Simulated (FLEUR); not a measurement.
# Energy of SnSe₂ along an even scaling of the cell

System: SnSe₂ (P-3m1, 3 atoms in the cell).
Method: Kohn-Sham DFT of a periodic cell, Xalpha, all-electron, no spin polarisation (FLEUR MaX-R8.1 (patched build s14)).

The 5 runs differ only in the geometry, by an even scaling of the cell at fixed fractional positions. The structure derives from an entry of the Crystallography Open Database.

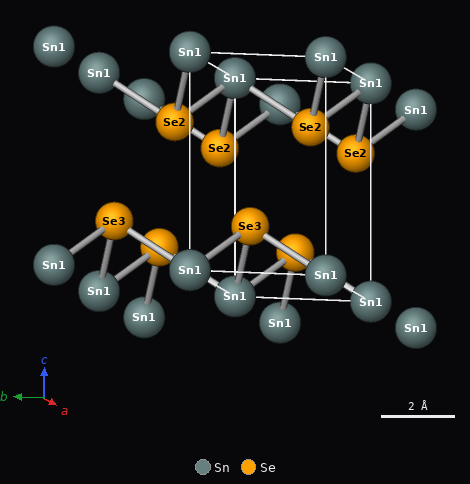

Figure 1. The structure of run 3 (ball-and-stick view of the cell of the calculation, repeated 2 × 2 × 1, seen at an oblique angle; atoms are numbered from 1 in the order of the input).

### Input of run 3
```
<?xml version="1.0" encoding="UTF-8" standalone="no"?>
<fleurInput fleurInputVersion="0.39">
   <comment>
      SnSe2                                                                                               
   </comment>
   <calculationSetup>
      <cutoffs Kmax="3.8" Gmax="11.8" GmaxXC="11.8" numbands="0"/>
      <scfLoop itmax="60" minDistance="0.00001" maxIterBroyd="15" imix="Anderson" alpha="0.05" precondParam="0.0" spinf="2.0"/>
      <coreElectrons ctail="T" frcor="F" kcrel="0" coretail_lmax="0"/>
      <xcFunctional name="x-a" relativisticCorrections="F"/>
      <magnetism jspins="1"/>
      <soc l_soc="F" theta="0.0" phi="0.0" spav="F"/>
      <expertModes spex="0" secvar="F"/>
      <geometryOptimization l_f="F" forcealpha="1.0" forcemix="BFGS" epsdisp="0.00001" epsforce="0.00001"/>
      <ldaU l_linMix="F" mixParam="0.05" spinf="1.0"/>
   </calculationSetup>
   <cell>
      <bzIntegration valenceElectrons="54.0" mode="hist" fermiSmearingEnergy="0.00183747">
         <kPointListSelection listName="default-1"/>
         <!-- k-points included here -->
         <xi:include xmlns:xi="http://www.w3.org/2001/XInclude" href="kpts.xml"> </xi:include>
      </bzIntegration>
      <!-- symmetry operations included here -->
      <xi:include xmlns:xi="http://www.w3.org/2001/XInclude" href="sym.xml"> </xi:include>
      <bulkLattice scale="1.0000000000">
         <bravaisMatrix>
            <row-1>    7.2017462608505998     0.0000000000000000     0.0000000000000000</row-1>
            <row-2>   -3.6008731304252999     6.2368952134637015     0.0000000000000000</row-2>
            <row-3>    0.0000000000000000     0.0000000000000000    11.5953595005455998</row-3>
         </bravaisMatrix>
      </bulkLattice>
   </cell>
   <atomSpecies>
      <species name="Tin (Sn)" element="Sn" atomicNumber="50">
         <mtSphere radius="2.34" gridPoints="797" logIncrement="0.016"/>
         <atomicCutoffs lmax="10" lnonsphr="8"/>
         <electronConfig flipSpins="F">
            <coreConfig>(1s1/2) (2s1/2) (2p1/2) (2p3/2) (3s1/2) (3p1/2) (3p3/2) (3d3/2) (3d5/2)</coreConfig>
            <valenceConfig>(4s1/2) (4p1/2) (4p3/2) (5s1/2) (4d3/2) (4d5/2) (5p1/2) (5p3/2)</valenceConfig>
            <stateOccupation state="(5p1/2)" spinUp="0.333333" spinDown="0.333333"/>
            <stateOccupation state="(5p3/2)" spinUp="0.666667" spinDown="0.666667"/>
         </electronConfig>
         <energyParameters s="5" p="5" d="4" f="4"/>
         <lo type="SCLO" l="0" n="4" eDeriv="0"/>
         <lo type="SCLO" l="1" n="4" eDeriv="0"/>
         <lo type="SCLO" l="1" n="4" eDeriv="1"/>
         <lo type="SCLO" l="2" n="4" eDeriv="2"/>
         <lo type="SCLO" l="3" n="4" eDeriv="2"/>
      </species>
      <species name="Selenium (Se)" element="Se" atomicNumber="34">
         <mtSphere radius="2.21" gridPoints="753" logIncrement="0.017"/>
         <atomicCutoffs lmax="9" lnonsphr="7"/>
         <electronConfig flipSpins="F">
            <coreConfig>(1s1/2) (2s1/2) (2p1/2) (2p3/2) (3s1/2) (3p1/2) (3p3/2)</coreConfig>
            <valenceConfig>(3d3/2) (3d5/2) (4s1/2) (4p1/2) (4p3/2)</valenceConfig>
            <stateOccupation state="(4p1/2)" spinUp="0.666667" spinDown="0.666667"/>
            <stateOccupation state="(4p3/2)" spinUp="1.333333" spinDown="1.333333"/>
         </electronConfig>
         <energyParameters s="4" p="4" d="4" f="4"/>
         <lo type="SCLO" l="2" n="3" eDeriv="0"/>
         <lo type="SCLO" l="0" n="4" eDeriv="2"/>
         <lo type="SCLO" l="1" n="4" eDeriv="2"/>
         <lo type="SCLO" l="3" n="4" eDeriv="2"/>
      </species>
   </atomSpecies>
   <atomGroups>
      <atomGroup species="Tin (Sn)">
         <relPos label="                   1">.0000000000 .0000000000 .0000000000</relPos>
         <force calculate="T" relaxXYZ="TTT"/>
      </atomGroup>
      <atomGroup species="Selenium (Se)">
         <relPos label="                   2">-1.000/3.000 1.000/3.000 -.2490000000</relPos>
         <relPos label="                   3">1.000/3.000 -1.000/3.000 .2490000000</relPos>
         <force calculate="T" relaxXYZ="TTT"/>
      </atomGroup>
   </atomGroups>
   <output dos="F" band="F" slice="F">
      <checks vchk="F" cdinf="F"/>
      <bandDOS minEnergy="-.5*Htr" maxEnergy="0.5*Htr" sigma="0.015" storeEVData="T"/>
      <vacuumDOS vacdos="F" integ="F" star="F" nstars="0" locx1="0.0" locy1="0.0" locx2="0.0" locy2="0.0" nstm="0" tworkf="0.0"/>
      <unfoldingBand unfoldBand="F" supercellX="1" supercellY="1" supercellZ="1"/>
      <plotting iplot="0" polar="F">
         <plot TwoD="T" vec1="  1.0  0.0  0.0" vec2="  0.0  1.0  0.0" vec3="  0.0  0.0  1.0" zero="  0.0  0.0  0.0" file="plot"/>
      </plotting>
      <chargeDensitySlicing numkpt="0" minEigenval="0.0" maxEigenval="0.0" nnne="0" pallst="F"/>
      <specialOutput eonly="F"/>
      <magneticCircularDichroism mcd="F" energyLo="-10.0" energyUp="0.0"/>
   </output>
  <!-- We include the file relax.xml here to enable relaxations (see documentation) -->
  <xi:include xmlns:xi="http://www.w3.org/2001/XInclude" href="relax.xml"> <xi:fallback/> </xi:include>
</fleurInput>
```

Command:
```bash
inpgen -f crystal.txt -profile fastHighL; fleur
```

Run 2 has the same physical settings and fractional positions; its lattice vectors (Å) are:
```
   3.759494    0.000000    0.000000
  -1.879747    3.255817    0.000000
   0.000000    0.000000    6.053071
```

### Results, with one run withheld

| run | volume per atom (Å³) | free energy per atom, from the lowest run given (meV) | gap on the mesh (eV) |
| --- | --- | --- | --- |
| 1 | 24.182 | 99.03 | 0.70 |
| 2 | 24.697 | ? | ? |
| 3 | 25.726 | 26.16 | 0.63 |
| 4 | 26.755 | 4.45 | 0.58 |
| 5 | 27.270 | 0.00 | 0.55 |

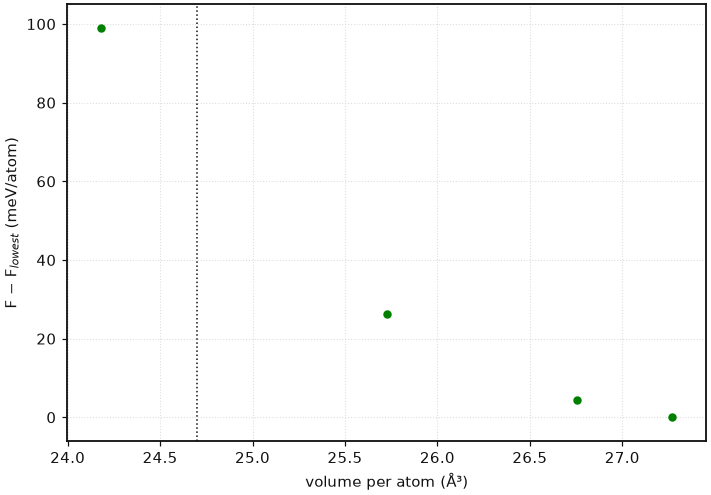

Figure 2. Free energy per atom of the runs given; the dotted line marks run 2.

What should run 2 give?

A quadratic polynomial in V^(−2/3) (the Birch–Murnaghan form), fitted to the 4 runs given, misses them by at most 0.08 meV per atom. With x = V^(−2/3) − 0.11412 Å⁻², it reads F = 20.111 + 9052.7 x + 9.8656e+05 x² (meV per atom). At run 2 it gives 68.68 meV per atom, and the run itself gives 68.55. The fit has no minimum inside this range. The gap on the mesh goes, without turning, from 0.70 eV in run 1 to 0.55 eV in run 5; run 2 has 0.67 eV. These are gaps of this functional on this mesh, which can miss the band edges; they aren't the measured gap.

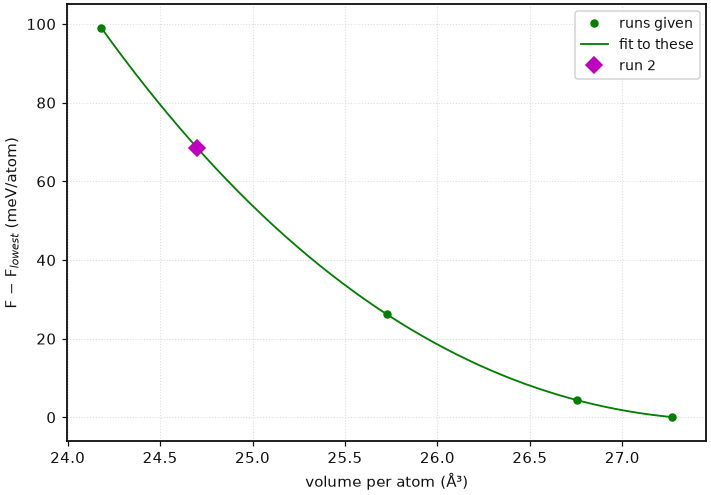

Figure 3. The fit and the withheld run.

### Output (run 2)
```
Welcome to FLEUR        (www.flapw.de)
      MaX-Release 8.1          (www.max-centre.eu)

 ========== k-point set info ==========
 Selected k-point list: default-1
 k-point list type: mesh
 8 x 8 x 5
 Number of k points: 40

 ------------Calculation Setup---------------------------
 Number of OMP-threads    :            1
 Number of basis functions:          593
 Approximate size of matrices (H+S) per k-point:         0.005 GB
 --------------------------------------------------------

 Iteration:     1   Distance:       6.27005966 me/bohr^3

 Iteration:     2   Distance:       5.79712539 me/bohr^3

 Iteration:     3   Distance:       2.66493389 me/bohr^3

 Iteration:     4   Distance:       0.78663446 me/bohr^3

 Iteration:     5   Distance:       0.66219395 me/bohr^3

 Iteration:     6   Distance:       0.13526756 me/bohr^3

 Iteration:     7   Distance:       0.04798112 me/bohr^3

 Iteration:     8   Distance:       0.04146576 me/bohr^3

 Iteration:     9   Distance:       0.01153959 me/bohr^3

 Iteration:    10   Distance:       0.00174772 me/bohr^3

 Iteration:    11   Distance:       0.00150448 me/bohr^3

 Iteration:    12   Distance:       0.00016975 me/bohr^3

 Iteration:    13   Distance:       0.00006283 me/bohr^3

 Iteration:    14   Distance:       0.00001940 me/bohr^3

 Iteration:    15   Distance:       0.00000193 me/bohr^3

 ********************************************************************
 Run finished successfully
 Stop message:
   all done
 ********************************************************************
```

Cost: 5 timed runs behind this (Xalpha equation of state; inputs of 3 atoms) took 45 to 53 s of wall time each (median 48 s), on one thread of Intel Xeon Platinum 8375C (Ice Lake). The hosts were shared with other jobs.
